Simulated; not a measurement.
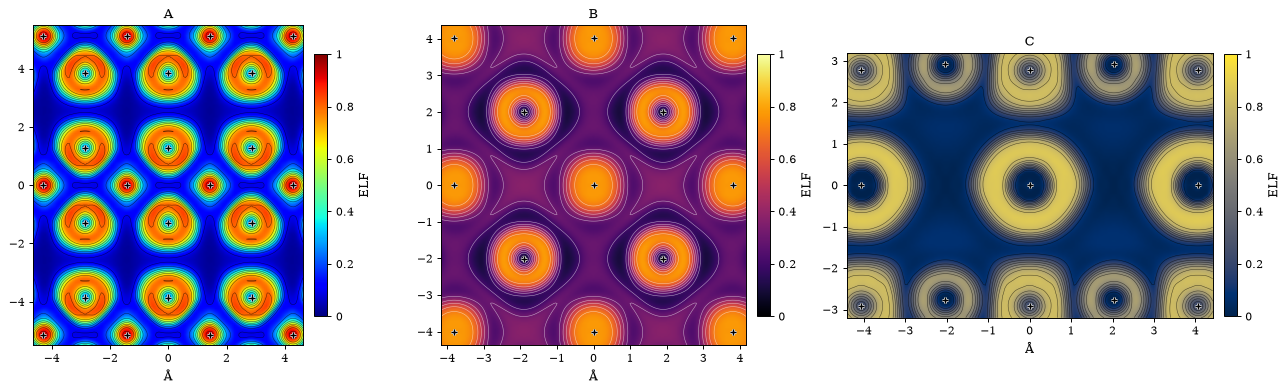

The electron localisation function of 3 systems, each on a plane through atoms (crosses mark nuclei in the plane).

These are results of Kohn-Sham DFT of a periodic cell, PBE, built-in PAW, not measurements.

System 1: NbRh, the (110) plane of the conventional cell. Space group P4/mmm; computed pressure about 7 GPa in this cell.

```cif
data_structure
_symmetry_space_group_name_H-M 'P 1'
_symmetry_Int_Tables_number 1
_cell_length_a 2.8420
_cell_length_b 2.8420
_cell_length_c 3.8090
_cell_angle_alpha 90.000
_cell_angle_beta 90.000
_cell_angle_gamma 90.000
_cell_volume 30.77
loop_
_atom_site_label
_atom_site_type_symbol
_atom_site_fract_x
_atom_site_fract_y
_atom_site_fract_z
_atom_site_occupancy
Rh1 Rh 0.50000 0.50000 0.50000 1
Nb1 Nb 0.00000 0.00000 0.00000 1
```

System 2: BaTiO3, the (010) plane of the conventional cell. Space group Amm2; not relaxed (largest force 0.4 eV/Å); computed pressure about −4 GPa in this cell.

```xyz
10
Lattice="4.0652 0.0000 0.0000 0.0000 5.7873 0.0000 0.0000 0.0000 5.6903" Properties=species:S:1:pos:R:3 pbc="T T T"
Ba    0.0000    0.0000    0.0000
Ba    0.0000    2.8936    2.8451
Ti    2.0326    2.8936    0.0706
Ti    2.0326    0.0000    2.9157
O     2.0326    4.3017    1.4143
O     2.0326    1.4080    4.2594
O     2.0326    1.4856    1.4143
O     2.0326    4.3792    4.2594
O     0.0000    0.0000    2.7735
O     0.0000    2.8936    5.6186
```

System 3: CuO, the (010) plane of the conventional cell. Space group P4₂/mmc; a generated structure, not necessarily the stable one; built by placing these elements on a known structure type; computed pressure about 10 GPa in this cell.

```cif
data_structure
_symmetry_space_group_name_H-M 'P 1'
_symmetry_Int_Tables_number 1
_cell_length_a 2.8576
_cell_length_b 2.8576
_cell_length_c 5.1390
_cell_angle_alpha 90.000
_cell_angle_beta 90.000
_cell_angle_gamma 90.000
_cell_volume 41.97
loop_
_atom_site_label
_atom_site_type_symbol
_atom_site_fract_x
_atom_site_fract_y
_atom_site_fract_z
_atom_site_occupancy
Cu1 Cu 0.00000 0.50000 0.00000 1
Cu2 Cu 0.50000 0.00000 0.50000 1
O1 O 0.00000 0.00000 0.25000 1
O2 O 0.00000 0.00000 0.75000 1
```

Question: Which map belongs to which system?

Answer: Panel A is system 3, CuO: the plane holds Cu and O. Cu–O (1.92 Å): the ELF peaks at about 0.85 in the valence shell of O, 0.6 Å from its nucleus, and is about 0.20 at the midpoint: no localised pair shows between them. Panel B is system 1, NbRh: the plane holds Rh and Nb. Nb–Rh (2.77 Å): the ELF is about 0.25 at the midpoint (no localised pair shows between them). Panel C is system 2, BaTiO3: the plane holds Ba, Ti and O. Ba–O (2.77 Å): the ELF is about 0.15 at the midpoint; an ionic contact with no shared pair.

Wall time of the runs: PBE single point (2 runs, 2 to 5 atoms), 1.3 to 6.2 s each on 2 threads of Arm Neoverse V1; PBE cell relaxation (4 atoms), 26 s on 2 threads of Arm Neoverse V2. Launch command: `dft run input.yaml --threads 2 --pin off --max-ram 5632MiB --backend cpu --events-out ev --progress --plain --runs-dir out`. This isn't a like-for-like benchmark. The hosts were shared, and the program was a development build.
